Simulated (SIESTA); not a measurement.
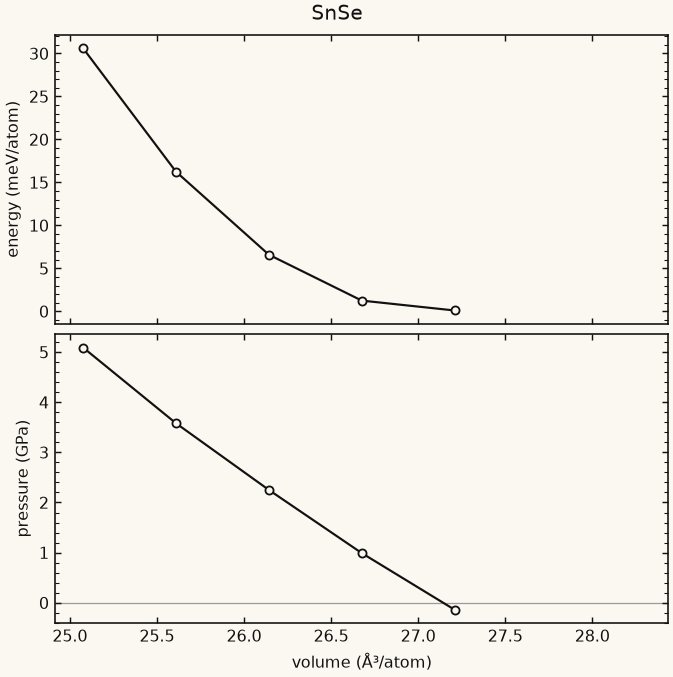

The plot gives the computed energy and pressure against volume for SnSe, space group Pnma (No. 62).

Cell as given: a = 11.420 Å, b = 4.190 Å, c = 4.460 Å, α = 90.00°, β = 90.00°, γ = 90.00°; 8 atoms.

Method: DFT in numerical atomic orbitals with pseudopotentials, no spin polarisation; energies at scaled volumes of the given cell, shape and fractions fixed, counted from the fit's minimum, third-order Birch-Murnaghan fit (SIESTA 5.4.2). Level: PBEsol.

```
         setting                                                                     value
          k mesh                                                                     2×4×4
     occupations                                                               Fermi–Dirac
  smearing width                                                                   0.05 eV
      potentials  PseudoDojo 0.4 standard, converted to PSML, two zetas on semicore shells
program settings                                             basis DZP, mesh cutoff 500 Ry
```

The points at volume 27.74 Å³/atom and 28.28 Å³/atom are left out of the plot. What values does the calculation give there?

| volume (Å³/atom) | energy (meV/atom) | pressure (GPa) |
| --- | --- | --- |
| 27.74 | 2.29 | −1.15 |
| 28.28 | 7.70 | −2.07 |

Caveats: mulliken charges mean little with such far-reaching orbitals; the atomic fractions, and in a volume scan the shape, are frozen while scaling, which makes layered, chain and framework solids too stiff.

The PBEsol equation of state behind this (8 atoms in its input) took 12 min on one thread of Arm Neoverse V2. The host was shared with other jobs, which can slow a run.
